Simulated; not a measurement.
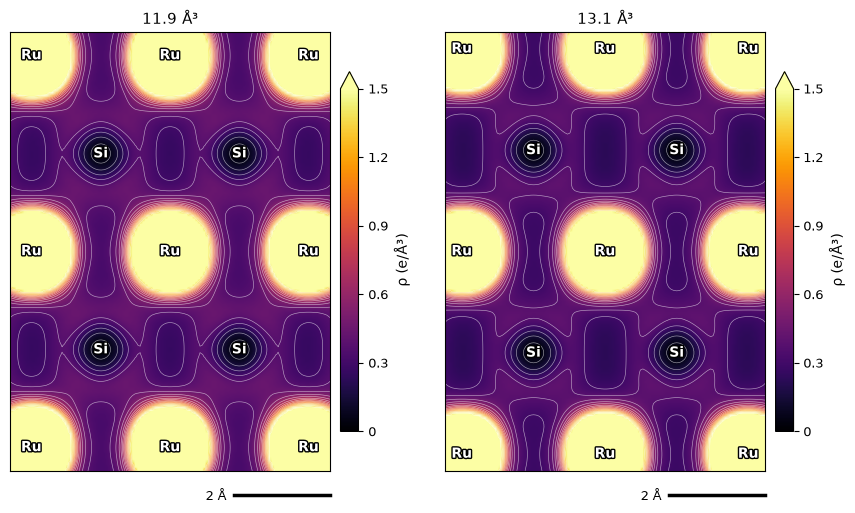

SiRu. The valence pseudo-density of cells scaled evenly to different volumes (given per atom above each panel), on the (101) plane of each (indices in the axes of the cell below), at one length scale and on one colour scale.

A structure from a database of computed crystals, not necessarily the ambient phase.

Level of theory: Kohn-Sham DFT of a periodic cell, PBE0, built-in PAW.

The density is the valence pseudo-density of a PAW calculation; it isn't the true density close to the nuclei.

The largest cell:

```
Ru Si
1.0
     2.97332    0.00000    0.00000
     0.00000    2.97332    0.00000
     0.00000    0.00000    2.97332
Ru Si
1 1
Direct
  0.00000 0.00000 0.00000
  0.50000 0.50000 0.50000
```

| volume (Å³/atom) | Si–Ru contact in the plane (Å) | ρ at its midpoint (e/Å³) | pressure (GPa) | 
| --- | --- | --- | --- |
| 11.90 | 2.491 | 0.479 | 9.0 | 
| 12.15 | 2.508 | ? | ? | 
| 13.14 | 2.575 | 0.417 | −17.9 | 

What values belong in the row with question marks?

Over the known rows ln ρ falls by 1.65 per Å of Si–Ru distance (the line through the two), which gives 0.466 e/Å³ at 2.508 Å; the calculation gives 0.465 e/Å³. For the pressure, a straight line in volume between the neighbouring rows gives 3.6 GPa; the calculation gives 2.4, lower because pressure rises ever faster on compression.

Time and hardware: 3 timed runs behind this (PBE0 single point; inputs of 2 atoms) took 11 to 20 s of wall time each, on one NVIDIA H100 GPU, with 2 threads of AMD EPYC 7R13 (Zen 3). The hosts were shared, and the program was a development build.
